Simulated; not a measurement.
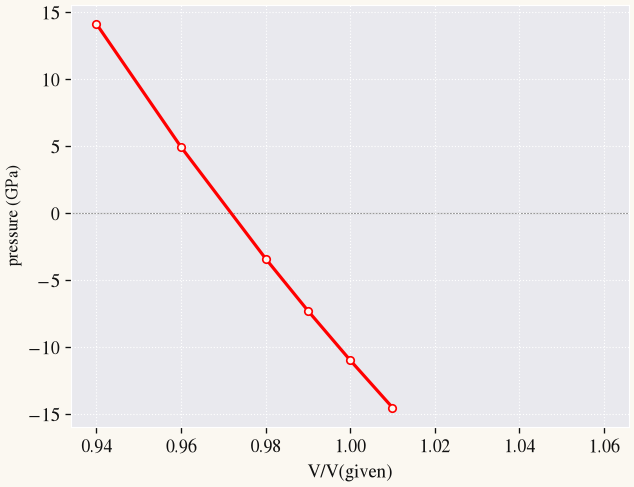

Plotted: pressure against V/V(given) for BN, space group F-43m (No. 216).

Structure:
```yaml
crystal:
  lattice:
    - [0.00000, 1.80750, 1.80750]
    - [1.80750, 0.00000, 1.80750]
    - [1.80750, 1.80750, 0.00000]
  atoms:
    - { symbol: B, position: [0.00000, 0.00000, 0.00000] }
    - { symbol: N, position: [0.75000, 0.75000, 0.75000] }
```

Method: periodic Kohn-Sham DFT of a crystal at fixed atoms, scaled to the stated factor times the given cell; pressure positive in compression. Level: LDA.

- method: frozen-core PAW
- relativity: scalar
- k mesh: 11×11×11
- occupations: Fermi–Dirac
- smearing width: 0.02 eV
- wave cutoff: 420 eV
- PAW set: soft_2

V(given) is 5.91 Å³/atom.

The points at V/V(given) 1.02, 1.04 and 1.06 are left out of the plot. What values does the calculation give there?

| V/V(given) | pressure (GPa) |
| --- | --- |
| 1.02 | −17.9 |
| 1.04 | −24.1 |
| 1.06 | −29.8 |

Limits of the calculation: PAW files made with PBE.

Run times: 9 timed runs behind this (inputs of 2 atoms) took 1.1 to 17 s of wall time each (median 1.4 s), on one thread of Intel Xeon Platinum 8488C (Sapphire Rapids). The hosts were shared with other jobs. The program was a development build.
